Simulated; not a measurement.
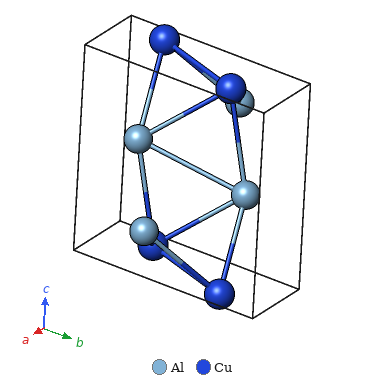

System: Al₂Cu, space group I4/mcm (No. 140). The picture shows the cell.

The given structure:
```yaml
crystal:
  lattice:
    - [-3.02619, 3.02619, 2.44162]
    - [3.02619, -3.02619, 2.44162]
    - [3.02619, 3.02619, -2.44162]
  atoms:
    - { symbol: Al, position: [0.15872, 0.65872, 0.81744] }
    - { symbol: Al, position: [0.65872, 0.84128, 0.50000] }
    - { symbol: Al, position: [0.84128, 0.34128, 0.18256] }
    - { symbol: Al, position: [0.34128, 0.15872, 0.50000] }
    - { symbol: Cu, position: [0.75000, 0.75000, 0.00000] }
    - { symbol: Cu, position: [0.25000, 0.25000, 0.00000] }
```

Displacement pattern for amplitude 1 (x, y, z for each atom, in the order of the cell):
```tsv
atom	x	y	z
Al1	0.00	0.00	-0.37
Al2	0.00	0.00	-0.37
Al3	0.00	0.00	0.37
Al4	0.00	0.00	0.37
Cu5	1.00	0.00	0.00
Cu6	-1.00	0.00	0.00
```

Computed with an electronic-structure code: a normal mode of the cell frozen into a crystal at growing amplitude, by plane-wave density functional theory with PAW datasets, free energies less that of the undisturbed cell; scalar-relativistic. Level: PBE, no spin polarisation.

```
       setting                   value
   wave cutoff                  420 eV
        k mesh                12×12×12
   occupations                Gaussian
smearing width                 0.15 eV
       k shift  (0, 0, 0) (mesh steps)
         start                 relaxed
```

The points at mode amplitude −0.09, −0.03, 0.06 and 0.12 follow from computed ones by symmetry.

Describe the result: the energy change against mode amplitude. The mode amplitude takes the values −0.120, −0.090, −0.060, −0.030, 0.000, 0.015, 0.030, 0.045, 0.060, 0.075, 0.090, 0.105, 0.120 Å.

The energy rises on both sides of the starting structure, which is therefore the lowest of these points. The energy change is 71.2 meV/cell at mode amplitude −0.120 Å and 71.2 meV/cell at 0.120 Å; the lowest computed point is at mode amplitude 0.000 Å (0.0 meV/cell), and no other minimum shows. The harmonic force constant k (E = k x²/2 near the start) is 9.85 eV/Å². The phonon wavenumber is 137 cm⁻¹.

```
mode amplitude, largest move (Å)  energy change (meV/cell)
                          -0.120                      71.2
                          -0.090                      40.0
                          -0.060                      17.7
                          -0.030                       4.4
                           0.000                       0.0
                           0.015                       1.1
                           0.030                       4.4
                           0.045                      10.0
                           0.060                      17.7
                           0.075                      27.7
                           0.090                      40.0
                           0.105                      54.5
                           0.120                      71.2
```

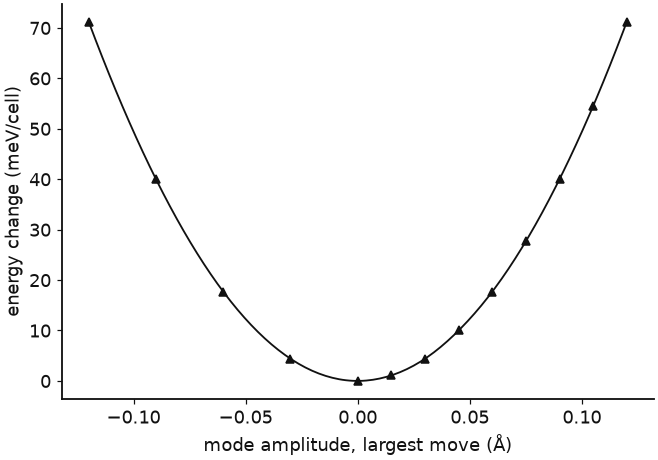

Run times: 9 of the runs behind this (PBE single point; inputs of 6 atoms) took 32 to 39 s of wall time each (median 39 s), on 1 to 2 threads of AMD EPYC 7R43 (Zen 3) or Arm Neoverse V2. Launch command of the longest: `dft run input.yaml --threads 2 --pin off --max-ram 5120MiB --backend cpu --events-out ev --progress --plain --runs-dir out`. The hosts were shared with other jobs. The program was a development build.
